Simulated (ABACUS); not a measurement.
**Energy of Ti along an even scaling of the cell**

System: Ti (1 atom in the cell).
Method: Kohn-Sham DFT of a periodic cell, PBE, PseudoDojo NC SR 0.4.1 PBE standard, no spin polarisation (ABACUS 3.10.1).

The 7 runs differ only in the geometry, by an even scaling of the cell at fixed fractional positions. The structure derives from an entry of the Crystallography Open Database.

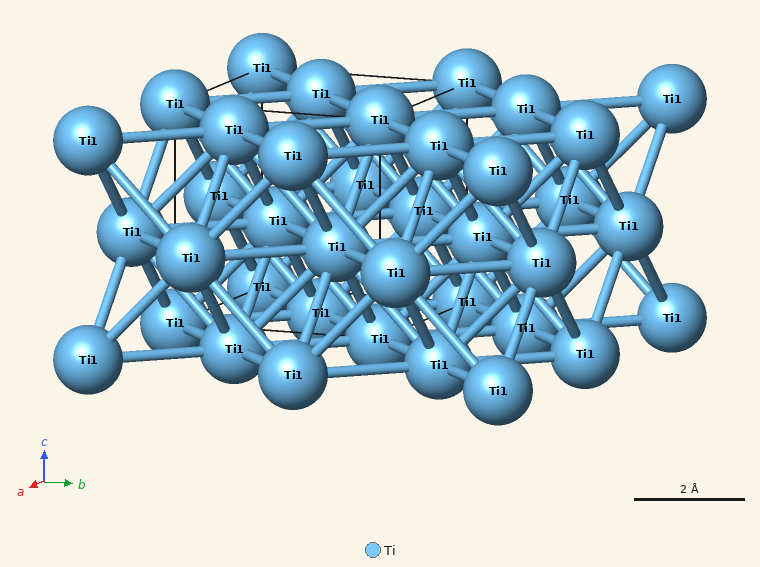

Figure 1. The structure of run 4 (ball-and-stick view of the cell 4 times as large as that of the calculation, set on its symmetry axes, repeated 2 × 2 × 1, seen slightly off an axis; atoms are numbered from 1 in the order of the input).

## Input file of run 4
```
INPUT_PARAMETERS
suffix              Ti
calculation         scf
basis_type          lcao
pseudo_dir          ./
orbital_dir         ./
symmetry            1
dft_functional      pbe
ecutwfc             100
pseudo_rcut         10
nspin               1
nbands              10
ks_solver           genelpa
smearing_method     fd
smearing_sigma      0.00367493
scf_thr             1e-07
scf_nmax            100
mixing_type         broyden
mixing_beta         0.7
cal_force           1
cal_stress          1
out_mul             1
out_chg             1
out_pot             2
out_elf             1
```

## File STRU of run 4
```
ATOMIC_SPECIES
Ti 47.8670 Ti.upf

NUMERICAL_ORBITAL
Ti_confined-atom_7au_3s2p2d1f.orb

LATTICE_CONSTANT
1.8897261246

LATTICE_VECTORS
0.0000000000 2.0300000000 2.0300000000
2.0300000000 0.0000000000 2.0300000000
2.0300000000 2.0300000000 0.0000000000

ATOMIC_POSITIONS
Direct

Ti
0.0
1
0.0000000000 0.0000000000 0.0000000000 1 1 1
```

## File KPT of run 4
```
K_POINTS
0
Gamma
11 11 11 0 0 0
```

Command:
```bash
OMP_NUM_THREADS=1 mpirun -np 4 abacus > log
```

Run 2 differs from it as follows:
```diff
-out_chg             1
-out_pot             2
-out_elf             1
-0.0000000000 2.0300000000 2.0300000000
-2.0300000000 0.0000000000 2.0300000000
-2.0300000000 2.0300000000 0.0000000000
+0.0000000000 2.0025642044 2.0025642044
+2.0025642044 0.0000000000 2.0025642044
+2.0025642044 2.0025642044 0.0000000000
```

## Results, with one run withheld

```tsv
run	volume per atom (Å³)	free energy per atom, from the lowest run given (meV)	pressure (GPa)
1	15.727	66.78	13.48
2	16.062	?	?
3	16.396	23.37	7.48
4	16.731	10.53	4.87
5	17.065	2.88	2.48
6	17.400	0.00	0.29
7	17.735	1.55	−1.72
```

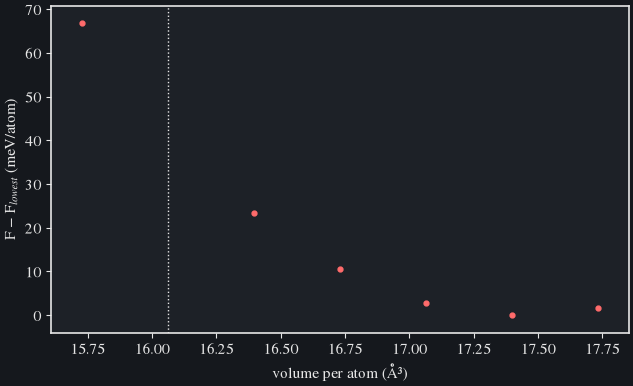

Figure 2. Free energy per atom of the runs given; the dotted line marks run 2.

Fit the runs given and predict run 2.

A cubic polynomial in V^(−2/3) (the Birch–Murnaghan form), fitted to the 6 runs given, misses them by at most 0.02 meV per atom. With x = V^(−2/3) − 0.15233 Å⁻², it reads F = 7.9885 + 4356.8 x + 5.8904e+05 x² − 8.4497e+05 x³ (meV per atom). At run 2 it gives 41.93 meV per atom, and the run itself gives 41.92. The slope of the fit gives a pressure −dF/dV of 10.34 GPa there, and the run prints 10.34 GPa. The fit has its minimum at 17.446 Å³ per atom, where V d²F/dV² gives 108 GPa: the bulk modulus at this level, since symmetry fixes the shape and the positions.

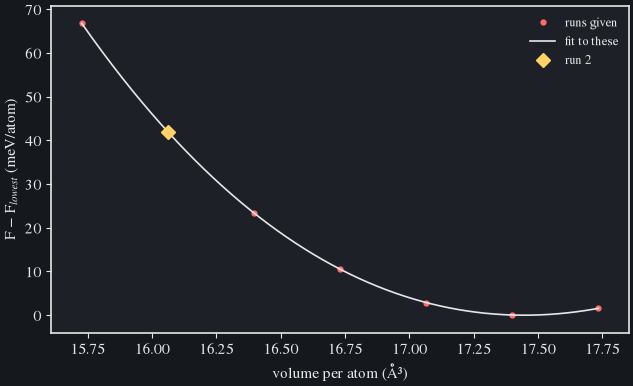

Figure 3. The fit and the withheld run.

## Some lines of the output (run 2)
```
[...]
                          Volume (Bohr^3) = 108.389
                             Volume (A^3) = 16.0616
 E_Fermi        1.1041830386         15.0231809593
 E_Fermi        1.0610244605         14.4359783807
 E_Fermi        1.0736895156         14.6082952946
 E_Fermi        1.0730859882         14.6000838835
 E_Fermi        1.0730711989         14.5998826652
 E_Fermi        1.0730721952         14.5998962200
 E_KS(sigma->0) -118.7007848987      -1615.0070316942
 E_Fermi        1.0730721832         14.5998960567
 final etot is -1615.0117405 eV
 EFERMI = 14.599896057 eV
 TOTAL-PRESSURE: 103.426939 KBAR
 !FINAL_ETOT_IS -1615.0117404768018332 eV
```

Notes: Points of doubt noted for this run: home made orbitals.

Wall-clock times: PBE equation of state (6 runs), 2.1 to 2.4 s each; PBE single point, 2.7 s. They ran on 4 MPI ranks of AMD EPYC 9B45 (Zen 5). This isn't a like-for-like benchmark. The hosts were shared with other jobs, which can slow a run.
